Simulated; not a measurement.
A series of calculations on Li15TlBr16

## 1. Relaxation

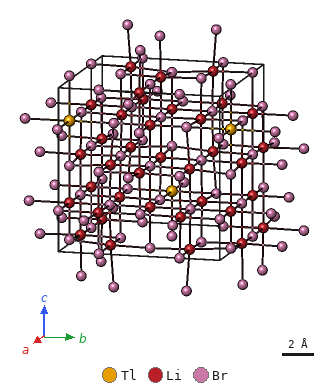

This is the input geometry for a relaxation of a defect cell of composition Li15TlBr16 (cell charge +1). The picture is a ball-and-stick view of the conventional cell (2 times the calculation's cell), seen slightly off an axis. Lengths and directions refer to the drawn axes.

Case: Tl on a Li site (a), charge +1, atoms relaxed at the host's cell.

Level of theory: DFT PBE, scalar-relativistic, plane waves, PAW.

Input file:
```yaml
crystal:
  lattice:
    - [5.5088933423, -5.5088933423, -5.5088933423]
    - [-5.5088933423, -5.5088933423, 5.5088933423]
    - [-5.5088933423, 5.5088933423, -5.5088933423]
  atoms:
    - { symbol: Tl, position: [0.25, 0.25, 0.5], spin: 0.143 }
    - { symbol: Li, position: [0.25, 0.5049354516, 0.2450645484] }
    - { symbol: Li, position: [0.25, 0.75, 0.0] }
    - { symbol: Li, position: [-0.0049354516, 0.25, 0.7549354516] }
    - { symbol: Li, position: [0.25, -0.0049354516, 0.7549354516] }
    - { symbol: Li, position: [-0.0049354516, 0.5049354516, 0.5] }
    - { symbol: Li, position: [-0.0049354516, 0.7401290968, 0.2450645484] }
    - { symbol: Li, position: [0.75, 0.25, 0.0] }
    - { symbol: Li, position: [0.9950645484, 0.9950645484, 0.9901290968] }
    - { symbol: Li, position: [0.7598709032, 0.5049354516, 0.7549354516] }
    - { symbol: Li, position: [0.75, 0.75, 0.5] }
    - { symbol: Li, position: [0.5049354516, 0.25, 0.2450645484] }
    - { symbol: Li, position: [0.7401290968, -0.0049354516, 0.2450645484] }
    - { symbol: Li, position: [0.5049354516, 0.5049354516, 0.0098709032] }
    - { symbol: Li, position: [0.5049354516, 0.7598709032, 0.7549354516] }
    - { symbol: Li, position: [0.5049354516, -0.0049354516, 0.5] }
    - { symbol: Br, position: [0.25, 0.524671496, 0.774671496], spin: 0.143 }
    - { symbol: Br, position: [0.25, 0.75, 0.5] }
    - { symbol: Br, position: [0.25, -0.024671496, 0.225328504], spin: 0.143 }
    - { symbol: Br, position: [0.0, 0.5, 0.0] }
    - { symbol: Br, position: [0.25, 0.25, 0.0] }
    - { symbol: Br, position: [0.0, 0.75, 0.75] }
    - { symbol: Br, position: [-0.024671496, -0.024671496, 0.5], spin: 0.143 }
    - { symbol: Br, position: [0.75, 0.5, 0.25] }
    - { symbol: Br, position: [-0.024671496, 0.25, 0.225328504], spin: 0.143 }
    - { symbol: Br, position: [0.75, 0.75, 0.0] }
    - { symbol: Br, position: [0.75, 0.0, 0.75] }
    - { symbol: Br, position: [0.524671496, 0.524671496, 0.5], spin: 0.143 }
    - { symbol: Br, position: [0.75, 0.25, 0.5] }
    - { symbol: Br, position: [0.5, 0.75, 0.25] }
    - { symbol: Br, position: [0.5, 0.0, 0.0] }
    - { symbol: Br, position: [0.524671496, 0.25, 0.774671496], spin: 0.143 }
  host:
    lattice:
      - [0.0, 2.7544466712, 2.7544466712]
      - [2.7544466712, 0.0, 2.7544466712]
      - [2.7544466712, 2.7544466712, 0.0]
    atoms:
      - { symbol: Li, position: [0.0, 0.0, 0.0] }
      - { symbol: Br, position: [0.5, 0.5, 0.5] }
total_charge: 1
basis:
  ecutwfc: 420
  xc_grid: 2
kpoints:
  mp_grid: { grid: [2, 2, 2], shift: [0.5, 0.5, 0.5] }
hamiltonian:
  xc: pbe
scf:
  occupations: { method: gaussian, width: 0.01 }
output:
  forces: true
  stress: false
  eigenvalues: true
  populations: true
  charged_corrections:
    defect_position: [0.25, 0.25, 0.5]
    epsilon: [[17.5523, 0.0, 0.0], [0.0, 17.5523, 0.0], [0.0, 0.0, 17.5523]]
magnetization:
  spin_polarized: true
relax:
  adjacent_minimum: "off"
  f_tol: 0.025
  max_steps: 45
```

Run as
```bash
dft run input.yaml --threads 4 --pin off --max-ram 6144MiB --backend cpu --events-out ev --progress --plain --runs-dir out
```

Predict the outcome.

Answer. After 3 accepted moves (4 points after the start) the energy has fallen by 0.246 eV per cell of the calculation. The largest force component goes from 0.64 to 0.0013 eV/Å. 1 step only repeated the SCF at the same geometry. The largest moves, 0.11 Å, are those of Br17, Br19, Br23, Br25, Br28 and Br32. Br25 goes along −c. Largest moves by element: Br 0.11 Å, Li 0.03 Å. Tl stays in place. The cell stays as it was. Near-neighbour distances that change, for instance: Li11–Br23 2.483 → 2.597 Å, Tl1–Br17 3.026 → 2.911 Å, Li10–Br20 2.701 → 2.679 Å, Li10–Br28 2.817 → 2.832 Å. Among the angles between lasting bonds that change: Li5–Br32–Li10 171.1° → 176.7°, Br17–Li14–Br32 98.9° → 93.3°, Br17–Li14–Br24 176.7° → 180.0°. The run took roughly 3 core-minutes on a shared host.

After the run, drawn alike:

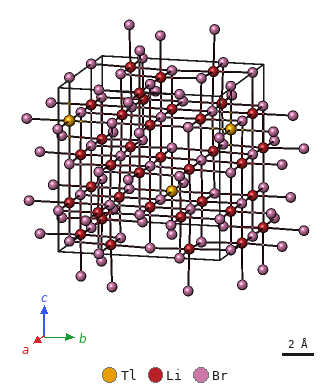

Limits of the set-up: the cell is charged, on a uniform background, and energies carry no finite-size correction.

## 2. Relaxation

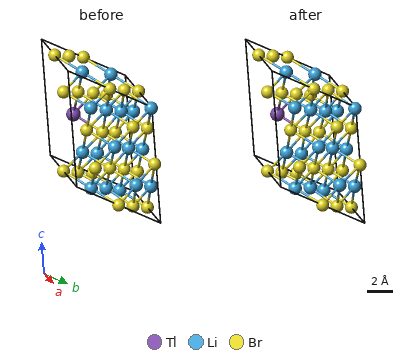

The structure of a defect cell of composition Li15TlBr16 (cell charge +2) before (left) and after (right) a relaxation, at one scale.

Style: ball-and-stick. Shown: the cell of the calculation, slightly off an axis.

Case: Tl on a Li site (a), charge +2, atoms relaxed at the host's cell.

Method: DFT PBE, scalar-relativistic, plane waves, PAW. Settings: plane-wave cutoff 420 eV; k-point mesh 2 × 2 × 2; occupations gaussian; smearing width 0.01 eV; mesh shifted by (0.5, 0.5, 0.5); no spin polarisation; atoms relaxed in a fixed cell; force threshold 0.025 eV/Å; at most 45 steps.

Q: Describe what moved and what it gained.

A: The largest moves, 0.14 Å, are those of Br atoms. Largest moves by element: Br 0.14 Å, Li 0.03 Å. Tl stays in place. The lattice vectors keep their values. Near-neighbour distances that change, for instance: Br–Tl 2.911 → 2.769 Å, Br–Li 2.597 → 2.740 Å, Br–Li 2.832 → 2.856 Å, Br–Li 2.679 → 2.656 Å. Bond angles that change, for instance: Br–Li–Br 93.3° → 86.6°, Br–Li–Br 180.0° → 176.1°, Li–Br–Li 91.6° → 88.3°. Over 3 geometry steps the energy falls by 0.378 eV per cell of the calculation. Largest force component: 0.77 eV/Å at the start, 0.0012 eV/Å at the end.

Limits of the set-up: the cell is charged, on a uniform background, and energies carry no finite-size correction.

## 3. Defect

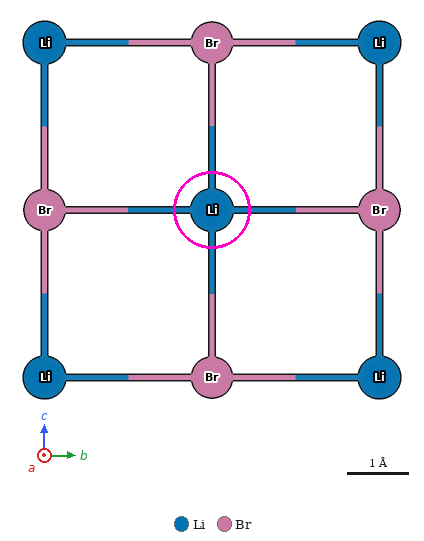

Perfect LiBr. The picture is a ball-and-stick view of the atoms within 4.6 Å of one point, in a slice 4.2 Å thick across the line of sight, seen along the a axis.

The calculation used an electronic-structure code, DFT PBE, scalar-relativistic, plane waves, PAW. (plane-wave cutoff 420 eV; k-point mesh 2 × 2 × 2; occupations gaussian; smearing width 0.01 eV; mesh shifted by (0.5, 0.5, 0.5); no spin polarisation) The cell is small and the k-mesh coarse, so the numbers are rough. The axes drawn are those of the host's conventional cell.

A lithium atom is replaced by thallium at the ringed place, in charge state 0. The supercell has 32 sites, and the atoms are relaxed at the host's cell.

Q: Predict the relaxed surroundings of the defect.

A: In the host the Li atom has 6 Br at 2.75 Å; the Tl atom ends with 6 Br at 3.03 Å. Of the host's atoms, a bromine atom moves furthest from its site, by 0.27 Å. Relaxing the atoms from the host's sites lowers the energy by 1.62 eV. At a tolerance of 0.02 Å the relaxed supercell has space group Im-3m.

The relaxed defect, seen from the same direction:

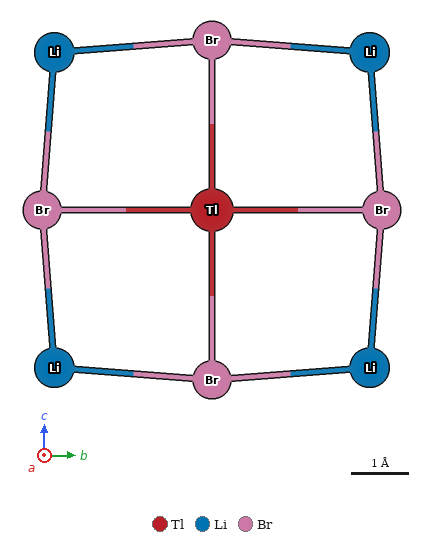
